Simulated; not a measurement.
This input was run:

```
crystal:
  lattice:
    - [3.8590823657, 0.0, 0.0]
    - [0.0, 5.4523479547, 0.0]
    - [0.0, 0.0, 26.5772470971]
  atoms:
    - { symbol: Al, position: [0.5, 0.5, 0.2821962701] }
    - { symbol: P, position: [0.0, 0.2496783482, 0.2821962701] }
    - { symbol: Ga, position: [0.0, 0.0, 0.3547975134] }
    - { symbol: P, position: [0.5, 0.7503216518, 0.3547975134] }
    - { symbol: Al, position: [0.5, 0.5, 0.4273987567] }
    - { symbol: P, position: [0.0, 0.2496783482, 0.4273987567] }
    - { symbol: Ga, position: [0.0, 0.0, 0.5] }
    - { symbol: P, position: [0.5, 0.7503216518, 0.5] }
    - { symbol: Al, position: [0.5, 0.5, 0.5726012433] }
    - { symbol: P, position: [0.0, 0.2496783482, 0.5726012433] }
    - { symbol: Ga, position: [0.0, 0.0, 0.6452024866] }
    - { symbol: P, position: [0.5, 0.7503216518, 0.6452024866] }
    - { symbol: Al, position: [0.5, 0.5, 0.7178037299] }
    - { symbol: P, position: [0.0, 0.2496783482, 0.7178037299] }
basis:
  ecutwfc: 420
kpoints:
  mp_grid: { grid: [7, 5, 1] }
hamiltonian:
  xc: pbesol
scf:
  occupations: { method: gaussian, width: 0.05 }
output:
  forces: true
  stress: true
  eigenvalues: true
  write_density: true
  write_potential: true
  elf: true
  volumetric_format: npy
efield:
  axis: 3
  dipole_correction: true
  ramp_width: 0.04
```

Launched with:
```bash
dft run input.yaml --threads 1 --pin off --max-ram 2560MiB --backend cpu --events-out ev --progress --plain --runs-dir out
```

What does the potential across the slab give for the band edges against vacuum?

From the vacuum level at the right face the ionisation potential is 4.85 eV and the electron affinity 3.91 eV; the left face gives the same. The slab's gap, their difference before rounding, is 0.94 eV. The two vacuum levels agree, so the slab has no net dipole along its normal. The outermost atoms are 11.6 Å apart, which leaves 15.0 Å of vacuum in a cell 26.6 Å high.

The atoms aren't at rest in this cell (largest force 1.9 eV/Å), so the relaxed material can differ.

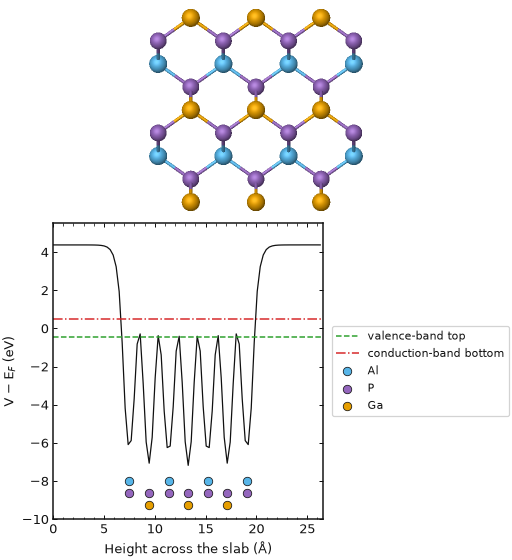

Plane-averaged electrostatic potential energy of an electron across the slab; circles at the bottom mark the heights of the atoms. The structure is drawn too.

Run time: the PBEsol single point behind this (14 atoms in its input) took 59 s (wall time) on one thread of Intel Xeon at 2.7 GHz, with a peak memory of 0.77 GiB. The host was shared with other jobs. The program was a development build.
